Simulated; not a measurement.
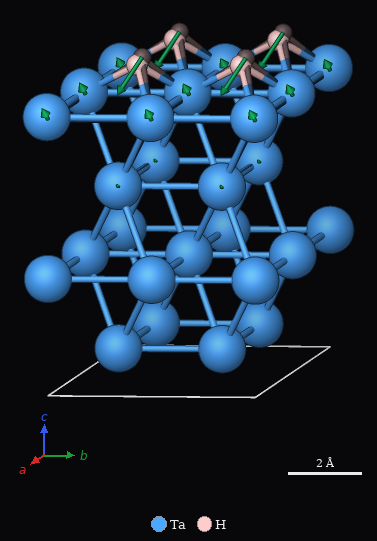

This is a constrained relaxation of a slab of composition Ta$_{4}$H (cut from the Im-3m phase). The starting structure is drawn faded, the final one solid; green arrows show the displacements, magnified 5 times.

A ball-and-stick model of the 2 × 2 repeat of the cell, outlined in the plane, without the vacuum, seen slightly off an axis.

Case: H put at a hollow Ta-Ta-Ta site. The slab is the (1 1 0) face of Ta with H on it. 2 atoms are held fixed.

Computed with an electronic-structure code, DFT PBEsol, scalar-relativistic, plane waves, PAW.

Input file:
```yaml
crystal:
  lattice:
    - [2.8410132459, 0.0, 0.0]
    - [-0.9470044153, 2.6785329755, 0.0]
    - [0.0, 0.0, 25.9590328048]
  atoms:
    - { symbol: Ta, position: [0.5, 0.5, 0.3274390099] }
    - { symbol: Ta, position: [0.0, 0.0, 0.416798179] }
    - { symbol: Ta, position: [0.5, 0.5, 0.50584702] }
    - { symbol: Ta, position: [0.0, 0.0, 0.5912936046] }
    - { symbol: H, position: [0.3333333333, 0.6666666667, 0.641372512] }
basis:
  ecutwfc: 420
kpoints:
  mp_grid: { grid: [11, 11, 1] }
hamiltonian:
  xc: pbesol
scf:
  occupations: { method: gaussian, width: 0.1 }
output:
  forces: true
  eigenvalues: true
  write_density: true
  write_potential: true
  elf: true
  volumetric_format: npy
relax:
  adjacent_minimum: "off"
  f_tol: 0.03
  max_steps: 70
  constraints: [{ sites: [0, 1] }]
efield:
  axis: 3
  dipole_correction: true
  ramp_width: 0.04
```

Run as
```bash
dft run input.yaml --threads 2 --pin off --max-ram 5120MiB --backend cpu --events-out ev --progress --plain --runs-dir out
```

**Which element moves most?**

Hydrogen: up to 0.25 Å, against 0.08 Å for tantalum.

**What did the optimiser do to the structure, and how much energy did it gain?**

Over 4 geometry steps the energy falls by 0.139 eV per cell of the calculation. Largest force component left free by the constraints: 1.2 eV/Å at the start, 0.0029 eV/Å at the end. H5 moves most: 0.25 Å at 41° to the normal (−c side). Largest moves by element: H 0.25 Å, Ta 0.08 Å. The lattice vectors keep their values. Near-neighbour distances that change, for instance: Ta4–H5 2.231 → 2.045 Å, Ta3–Ta4 3.210 → 3.289 Å, Ta3–Ta4 (another image) 2.759 → 2.828 Å, Ta4–H5 (another image) 2.020 → 1.967 Å. Among the angles between lasting bonds that change: Ta4–H5–Ta4 94.6° → 106.6°, Ta4–H5–Ta4 83.7° → 90.1°.

Limits of the set-up: the periodic images lie only 2.8 Å apart, so the values are limited by the cell's size.

The PBEsol relaxation behind this (5 atoms in its input) took 51 s of wall time on 2 threads of Intel Xeon Platinum 8488C (Sapphire Rapids), with a peak memory of 0.55 GiB. The host was shared, so the time is rough. The program was a development build.
